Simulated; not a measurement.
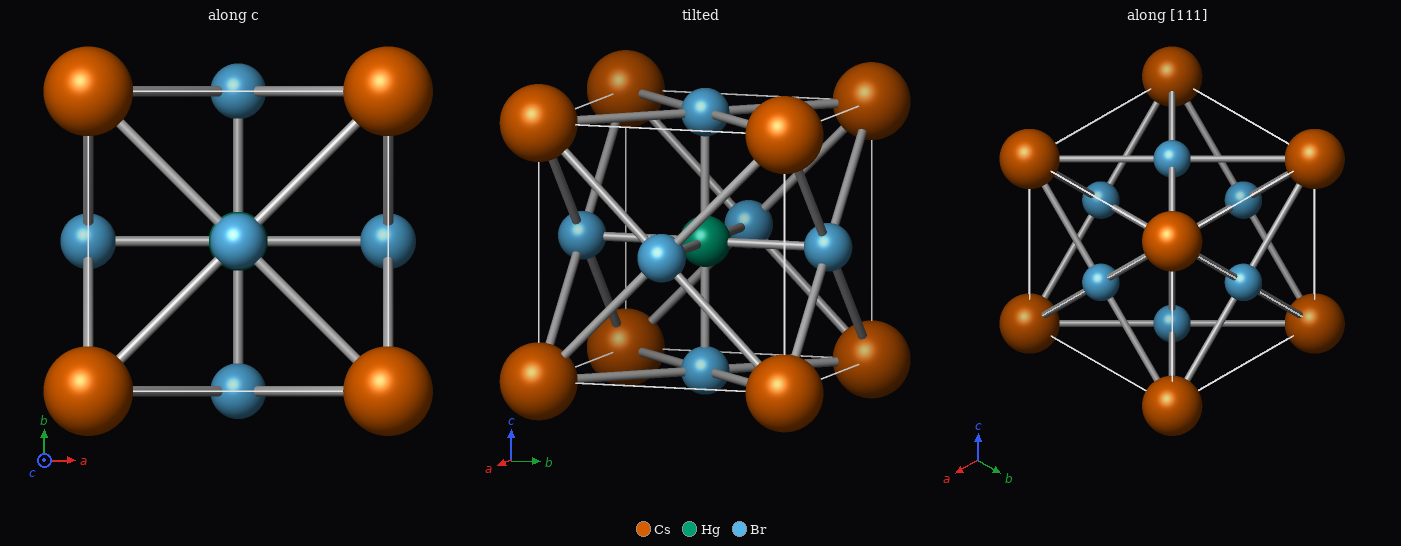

Crystal structure, ball-and-stick style, seen along the c axis, slightly off an axis and along [111]. The parallelepiped is the conventional unit cell.

The cell is given by a = 5.71 Å, b = 5.71 Å, c = 5.71 Å, α = 90.00°, β = 90.00°, γ = 90.00°.

A stick is drawn for Br–Cs up to 4.73 Å, Br–Hg up to 3.28 Å (cut-off distances).

### Read off the composition.

CsHgBr3. The cell holds 1 Cs, 1 Hg, 3 Br, counting shared atoms by their share.

### What is the Hermann-Mauguin symbol of the space group?

Pm-3m (No. 221), with Cs on 1a, Hg on 1b and Br on 3c.

### Which prototype does it follow?

Cubic perovskite.

### What lies around Hg?

Each Hg has six Br in an octahedral arrangement at about 2.9 Å.

### What extended units do the bonds make?

The bonds build a three-dimensional framework.

Provenance: a structure based on an entry of the Crystallography Open Database. The cell was then strained or its atoms displaced on purpose. A calculation with the program used it as input.

The r2SCAN single point behind this (5 atoms in its input) needed 23 s on one thread of Arm Neoverse V1, with a peak memory of 0.84 GiB. The host was shared, so the time is rough. The program was a development build.
